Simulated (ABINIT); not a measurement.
Run report: SnO₂, geometry relaxation (part 1 of 4)

SnO₂ (6 atoms in the cell), computed with Kohn-Sham DFT of a periodic cell, LDA, JTH PAW LDA v2.0, no spin polarisation (ABINIT 10.8.3).

The structure derives from an entry of the Crystallography Open Database.

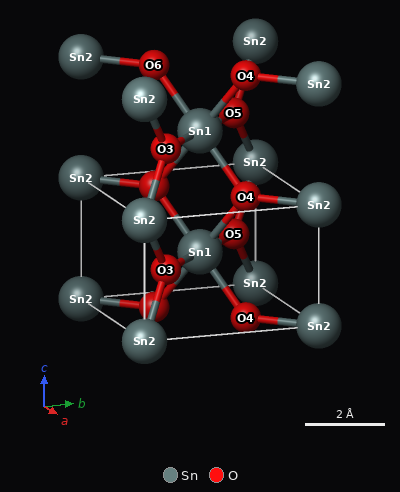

Fig. 1: The structure as given in the input (ball-and-stick view of the cell of the calculation, repeated 1 × 1 × 2, seen slightly off an axis; atoms are numbered from 1 in the order of the input). Near neighbours in the crystal (not all of them lie inside the picture): Sn has 6 O at 2.05 to 2.06 Å; O has 3 Sn at 2.05 to 2.06 Å.

Results in brief:

- outcome: converged
- space group (tolerance 0.01 Å): P4₂/mnm (136)
- electrons treated: 52
- free energy: −5561.9445 eV
- Fermi energy: 5.666 eV
- gap on the k-point mesh: 1.19 eV
- pressure: 0.04 GPa
- final volume: 70.93 Å³
- largest force (length of the vector) at the end: 0.002 eV/Å
- final cell: a = 4.717 Å, b = 4.717 Å, c = 3.188 Å, α = 90.00°, β = 90.00°, γ = 90.00°
- hardware: 1 thread of Arm Neoverse V2, 24 GiB of memory available, shared host

The input:
```
# Pseudopotentials
pp_dirpath "./"
pseudos "Sn.LDA_PW-JTH.xml, O.LDA_PW-JTH.xml"

# Structure
acell 4.738 4.738 3.1865 Angstrom
rprim
     1.0000000000     0.0000000000     0.0000000000
     0.0000000000     1.0000000000     0.0000000000
     0.0000000000     0.0000000000     1.0000000000
ntypat 2
znucl 50 8
natom 6
typat 1 1 2 2 2 2
xcart
     2.3690000000     2.3690000000     1.5932500000
     0.0000000000     0.0000000000     0.0000000000
     3.8240398000     0.9139602000     1.5932500000
     3.2829602000     3.2829602000     0.0000000000
     0.9139602000     3.8240398000     1.5932500000
     1.4550398000     1.4550398000     0.0000000000 Angstrom
chkprim 0
chksymtnons 0
tolsym 1.0e-6

# Plane-wave basis
ecut 625.861884 eV
pawecutdg 45.0
pawovlp -1

# k points
kptopt 1
ngkpt 5 5 7
nshiftk 1
shiftk 0.0 0.0 0.0

# Exchange and correlation
ixc 7

# Bands and occupations
nband 32
occopt 3
tsmear 0.05 eV

# SCF cycle
nstep 100
tolvrs 1.0e-9

# Output
iomode 3
prtwf 0
prtden 0
prteig 0
prtebands 0
enunit 2

# Relaxation
ionmov 2
ntime 60
tolmxf 0.0002
optcell 2
dilatmx 1.08
ecutsm 0.5
```

Launched with:
```bash
abinit run.abi > log 2>&1
```

Log:
```
.Version 10.8.3 of ABINIT
 Symmetries : space group P4_2/m n m (#136); Bravais tP (primitive tetrag.)
================================================================================
 Values of the parameters that define the memory need of the present run
     intxc =       0    ionmov =       2      iscf =      17    lmnmax =      18
     lnmax =       6     mgfft =      45  mpssoang =       3    mqgrid =    3001
     natom =       6  nloc_mem =       2    nspden =       1   nspinor =       1
    nsppol =       1      nsym =      16    n1xccc =       1    ntypat =       2
    occopt =       3   xclevel =       1
       mpw =        3220          nfft =       60750          nkpt =          24
 PAW method is used; the additional fine FFT grid is defined by:
   mgfftf=        60    nfftf =    144000
================================================================================
================================================================================

--------------------------------------------------------------------------------
------------- Echo of variables that govern the present computation ------------
--------------------------------------------------------------------------------
 -outvars: echo values of preprocessed input variables --------
            acell      8.9535223846E+00  8.9535223846E+00  6.0216123002E+00 Bohr
              amu      1.18710000E+02  1.59994000E+01
          chkprim           0
      chksymtnons           0
          dilatmx      1.08000000E+00
             ecut      2.30000000E+01 Hartree
           ecutsm      5.00000000E-01 Hartree
           enunit           2
           ionmov           2
              ixc           7
         kptrlatt        5    0    0      0    5    0      0    0    7
          kptrlen      4.21512861E+01
            natom           6
            nband          32
            ngfft          45      45      30
          ngfftdg          60      60      40
             nkpt          24
            nstep         100
             nsym          16
            ntime          60
           ntypat           2
           occopt           3
          optcell           2
        pawecutdg      4.50000000E+01 Hartree
          pawovlp     -1.0000000000E+00
           prtden           0
        prtebands           0
           prteig           0
            prtwf           0
          spgroup         136
           tolmxf      2.00000000E-04
           tolsym      1.00000000E-06
           tolvrs      1.00000000E-09
           tsmear      1.83746611E-03 Hartree
            typat      1  1  2  2  2  2
           useylm           1
           xangst      2.3690000000E+00  2.3690000000E+00  1.5932500000E+00
                       0.0000000000E+00  0.0000000000E+00  0.0000000000E+00
                       3.8240398000E+00  9.1396020000E-01  1.5932500000E+00
                       3.2829602000E+00  3.2829602000E+00  0.0000000000E+00
                       9.1396020000E-01  3.8240398000E+00  1.5932500000E+00
                       1.4550398000E+00  1.4550398000E+00  0.0000000000E+00
            xcart      4.4767611923E+00  4.4767611923E+00  3.0108061501E+00
                       0.0000000000E+00  0.0000000000E+00  0.0000000000E+00
                       7.2263879166E+00  1.7271344680E+00  3.0108061501E+00
                       6.2038956603E+00  6.2038956603E+00  0.0000000000E+00
                       1.7271344680E+00  7.2263879166E+00  3.0108061501E+00
                       2.7496267243E+00  2.7496267243E+00  0.0000000000E+00
             xred      5.0000000000E-01  5.0000000000E-01  5.0000000000E-01
                       0.0000000000E+00  0.0000000000E+00  0.0000000000E+00
                       8.0710000000E-01  1.9290000000E-01  5.0000000000E-01
                       6.9290000000E-01  6.9290000000E-01  0.0000000000E+00
                       1.9290000000E-01  8.0710000000E-01  5.0000000000E-01
                       3.0710000000E-01  3.0710000000E-01  0.0000000000E+00
            znucl       50.00000    8.00000

================================================================================

 chkinp: Checking input parameters for consistency.

================================================================================
== DATASET  1 ==================================================================

--- !DatasetInfo
iteration_state: {dtset: 1, }
dimensions: {natom: 6, nkpt: 24, mband: 32, nsppol: 1, nspinor: 1, nspden: 1, mpw: 3220, }
cutoff_energies: {ecut:  23.0, pawecutdg:  45.0, }
electrons: {nelect:   5.20000000E+01, charge:   0.00000000E+00, occopt:   3.00000000E+00, tsmear:   1.83746611E-03, }
meta: {optdriver: 0, ionmov: 2, optcell: 2, iscf: 17, paral_kgb: 0, }
...

 Exchange-correlation functional for the present dataset will be:
  LDA: Perdew-Wang 92 LSD fit to Ceperley-Alder data - ixc=7
  J.P.Perdew and Y.Wang, PRB 45, 13244 (1992)

 Real(R)+Recip(G) space primitive vectors, cartesian coordinates (Bohr,Bohr^-1):
 R(1)=  8.9535224  0.0000000  0.0000000  G(1)=  0.1116879  0.0000000  0.0000000
 R(2)=  0.0000000  8.9535224  0.0000000  G(2)=  0.0000000  0.1116879  0.0000000
 R(3)=  0.0000000  0.0000000  6.0216123  G(3)=  0.0000000  0.0000000  0.1660685
 Unit cell volume ucvol=  4.8272594E+02 bohr^3
 Angles (23,13,12)=  9.00000000E+01  9.00000000E+01  9.00000000E+01 degrees

 Coarse grid specifications (used for wave-functions):

 getcut: wavevector=  0.0000  0.0000  0.0000  ngfft=  45  45  30
         ecut(hartree)=     26.827   => boxcut(ratio)=   2.10769

 Fine grid specifications (used for densities):

 getcut: wavevector=  0.0000  0.0000  0.0000  ngfft=  60  60  40
         ecut(hartree)=     52.488   => boxcut(ratio)=   2.03682

--- Pseudopotential description ------------------------------------------------
- pspini: atom type   1  psp file is ./Sn.LDA_PW-JTH.xml
 Pseudopotential format is: paw10
 basis_size (lnmax)=  6 (lmn_size= 18), orbitals=   0   0   1   1   2   2
 Spheres core radius: rc_sph= 2.51086398
 Shapefunction is BESSEL type: shapef(r,l)=aa(1,l)*jl(q(1,l)*r)+aa(2,l)*jl(q(2,l)*r)
 Radius for shape functions =  1.40702157
 Compensation charge density is not taken into account in XC energy/potential

- pspini: atom type   2  psp file is ./O.LDA_PW-JTH.xml
 Pseudopotential format is: paw10
 basis_size (lnmax)=  4 (lmn_size=  8), orbitals=   0   0   1   1
 Spheres core radius: rc_sph= 1.41465230
 Shapefunction is SIN type: shapef(r)=[sin(pi*r/rshp)/(pi*r/rshp)]**2
 Radius for shape functions =  1.20231231
 Compensation charge density is not taken into account in XC energy/potential

   3.51094873E+03                                ecore*ucvol(ha*bohr**3)
--------------------------------------------------------------------------------

================================================================================

=== [ionmov= 2] Broyden-Fletcher-Goldfarb-Shanno method (forces)
================================================================================

--- Iteration: ( 1/60) Internal Cycle: (1/1)
--------------------------------------------------------------------------------

---SELF-CONSISTENT-FIELD CONVERGENCE--------------------------------------------

--- !BeginCycle
iteration_state: {dtset: 1, itime: 1, icycle: 1, }
solver: {iscf: 17, nstep: 100, nline: 4, wfoptalg: 10, }
tolerances: {tolvrs: 1.00E-09, }
...

     iter   Etot(hartree)      deltaE(h)  residm     nres2
 ETOT  1  -204.17378924554    -2.042E+02 5.046E-01 6.439E+01
 ETOT  2  -204.42267364799    -2.489E-01 4.539E-02 2.138E+01
 ETOT  3  -204.39868478037     2.399E-02 1.152E-02 1.485E+00
 ETOT  4  -204.39755571206     1.129E-03 8.080E-03 3.940E-02
 ETOT  5  -204.39750730271     4.841E-05 5.801E-03 3.102E-03
 ETOT  6  -204.39750392332     3.379E-06 4.547E-03 5.534E-05
 ETOT  7  -204.39750404710    -1.238E-07 5.410E-03 6.146E-06
 ETOT  8  -204.39750405602    -8.915E-09 3.946E-03 9.475E-07
 ETOT  9  -204.39750405492     1.093E-09 3.782E-03 6.130E-08
 ETOT 10  -204.39750405494    -1.870E-11 1.669E-03 3.006E-09
 ETOT 11  -204.39750405494     6.253E-13 9.928E-04 9.219E-10

 At SCF step   11       nres2   =  9.22E-10 < tolvrs=  1.00E-09 =>converged.

 Cartesian components of stress tensor (hartree/bohr^3)
  sigma(1 1)=  5.50395775E-05  sigma(3 2)=  0.00000000E+00
  sigma(2 2)=  5.50395775E-05  sigma(3 1)=  0.00000000E+00
  sigma(3 3)=  2.53794447E-05  sigma(2 1)=  0.00000000E+00

--- !ResultsGS
iteration_state: {dtset: 1, itime: 1, icycle: 1, }
comment   : Summary of ground state results
lattice_vectors:
- [  8.9535224,   0.0000000,   0.0000000, ]
- [  0.0000000,   8.9535224,   0.0000000, ]
- [  0.0000000,   0.0000000,   6.0216123, ]
lattice_lengths: [   8.95352,    8.95352,    6.02161, ]
lattice_angles: [ 90.000,  90.000,  90.000, ] # degrees, (23, 13, 12)
lattice_volume:   4.8272594E+02
convergence: {deltae:  6.253E-13, res2:  9.219E-10, residm:  9.928E-04, diffor: null, }
etotal    :  -2.04397504E+02
entropy   :   0.00000000E+00
fermie    :   2.03544509E-01
cartesian_stress_tensor: # hartree/bohr^3
- [  5.50395775E-05,   0.00000000E+00,   0.00000000E+00, ]
- [  0.00000000E+00,   5.50395775E-05,   0.00000000E+00, ]
- [  0.00000000E+00,   0.00000000E+00,   2.53794447E-05, ]
pressure_GPa:  -1.3284E+00
xred      :
- [  5.0000E-01,   5.0000E-01,   5.0000E-01, Sn]
- [  0.0000E+00,   0.0000E+00,   0.0000E+00, Sn]
- [  8.0710E-01,   1.9290E-01,   5.0000E-01,  O]
- [  6.9290E-01,   6.9290E-01,   0.0000E+00,  O]
- [  1.9290E-01,   8.0710E-01,   5.0000E-01,  O]
- [  3.0710E-01,   3.0710E-01,   0.0000E+00,  O]
cartesian_forces: # hartree/bohr
- [ -0.00000000E+00,  -0.00000000E+00,   4.36683104E-32, ]
- [ -0.00000000E+00,  -0.00000000E+00,   4.36683104E-32, ]
- [ -1.92010636E-03,   1.92010636E-03,   4.36683104E-32, ]
- [  1.92010636E-03,   1.92010636E-03,   4.36683104E-32, ]
- [  1.92010636E-03,  -1.92010636E-03,  -2.18341552E-31, ]
- [ -1.92010636E-03,  -1.92010636E-03,   4.36683104E-32, ]
force_length_stats: {min:   4.36683104E-32, max:   2.71544045E-03, mean:   1.81029364E-03, }
...

 Integrated electronic density in atomic spheres:
 ------------------------------------------------
 Atom  Sphere_radius  Integrated_density
    1        2.51086         12.23881579
    2        2.51086         12.23881579
    3        1.41465          4.56732252
    4        1.41465          4.56732252
    5        1.41465          4.56732252
    6        1.41465          4.56732252

---OUTPUT-----------------------------------------------------------------------

 Cartesian coordinates (xcart) [bohr]
  4.47676119227554E+00  4.47676119227554E+00  3.01080615010257E+00
  0.00000000000000E+00  0.00000000000000E+00  0.00000000000000E+00
  7.22638791657117E+00  1.72713446797990E+00  3.01080615010257E+00
  6.20389566025544E+00  6.20389566025544E+00  0.00000000000000E+00
  1.72713446797990E+00  7.22638791657117E+00  3.01080615010257E+00
  2.74962672429563E+00  2.74962672429563E+00  0.00000000000000E+00
 Reduced coordinates (xred)
  5.00000000000000E-01  5.00000000000000E-01  5.00000000000000E-01
  0.00000000000000E+00  0.00000000000000E+00  0.00000000000000E+00
  8.07100000000000E-01  1.92900000000000E-01  5.00000000000000E-01
  6.92900000000000E-01  6.92900000000000E-01  0.00000000000000E+00
  1.92900000000000E-01  8.07100000000000E-01  5.00000000000000E-01
  3.07100000000000E-01  3.07100000000000E-01  0.00000000000000E+00
 Cartesian forces (fcart) [Ha/bohr]; max,rms= 1.92011E-03 1.28007E-03 (free atoms)
 -0.00000000000000E+00 -0.00000000000000E+00  4.36683104066185E-32
 -0.00000000000000E+00 -0.00000000000000E+00  4.36683104066185E-32
 -1.92010635897636E-03  1.92010635897636E-03  4.36683104066185E-32
  1.92010635897636E-03  1.92010635897636E-03  4.36683104066185E-32
  1.92010635897636E-03 -1.92010635897636E-03 -2.18341552033093E-31
 -1.92010635897636E-03 -1.92010635897636E-03  4.36683104066185E-32
 Gradient of E wrt nuclear positions in reduced coordinates (gred)
 -0.00000000000000E+00 -0.00000000000000E+00 -2.62953635073671E-31
 -0.00000000000000E+00 -0.00000000000000E+00 -2.62953635073671E-31
  1.71917152658137E-02 -1.71917152658137E-02 -2.62953635073671E-31
 -1.71917152658137E-02 -1.71917152658137E-02 -2.62953635073671E-31
 -1.71917152658137E-02  1.71917152658137E-02  1.31476817536835E-30
  1.71917152658137E-02  1.71917152658137E-02 -2.62953635073671E-31
 Scale of Primitive Cell (acell) [bohr]
  8.95352238455107E+00  8.95352238455107E+00  6.02161230020515E+00
 Real space primitive translations (rprimd) [bohr]
  8.95352238455107E+00  0.00000000000000E+00  0.00000000000000E+00
  0.00000000000000E+00  8.95352238455107E+00  0.00000000000000E+00
  0.00000000000000E+00  0.00000000000000E+00  6.02161230020515E+00
 Unitary Cell Volume (ucvol) [Bohr^3]=  4.82725940759573E+02
 Angles (23,13,12)= [degrees]
  9.00000000000000E+01  9.00000000000000E+01  9.00000000000000E+01
 Lengths [Bohr]
  8.95352238455107E+00  8.95352238455107E+00  6.02161230020515E+00
 Stress tensor in cartesian coordinates (strten) [Ha/bohr^3]
  5.50395774596216E-05  0.00000000000000E+00  0.00000000000000E+00
  0.00000000000000E+00  5.50395774596216E-05  0.00000000000000E+00
  0.00000000000000E+00  0.00000000000000E+00  2.53794447212467E-05
 Total energy (etotal) [Ha]= -2.04397504054940E+02

--- Iteration: ( 2/60) Internal Cycle: (1/1)
--------------------------------------------------------------------------------

---SELF-CONSISTENT-FIELD CONVERGENCE--------------------------------------------

--- !BeginCycle
iteration_state: {dtset: 1, itime: 2, icycle: 1, }
solver: {iscf: 17, nstep: 100, nline: 4, wfoptalg: 10, }
tolerances: {tolvrs: 1.00E-09, }
...

     iter   Etot(hartree)      deltaE(h)  residm     nres2
 ETOT  1  -204.39846603112    -2.044E+02 1.290E+01 3.136E-01
 ETOT  2  -204.39766617983     7.999E-04 2.169E-02 5.321E-02
 ETOT  3  -204.39760658697     5.959E-05 9.949E-04 7.119E-03
 ETOT  4  -204.39760425493     2.332E-06 3.860E-04 1.881E-03
 ETOT  5  -204.39760303219     1.223E-06 2.327E-04 6.208E-05
 ETOT  6  -204.39760300383     2.836E-08 2.392E-04 8.294E-06
 ETOT  7  -204.39760300332     5.093E-10 1.412E-04 1.086E-06
 ETOT  8  -204.39760300153     1.791E-09 1.441E-04 3.889E-08
 ETOT  9  -204.39760300159    -6.054E-11 1.335E-04 2.166E-09
 ETOT 10  -204.39760300159     3.951E-12 9.417E-05 2.559E-10

 At SCF step   10       nres2   =  2.56E-10 < tolvrs=  1.00E-09 =>converged.
```
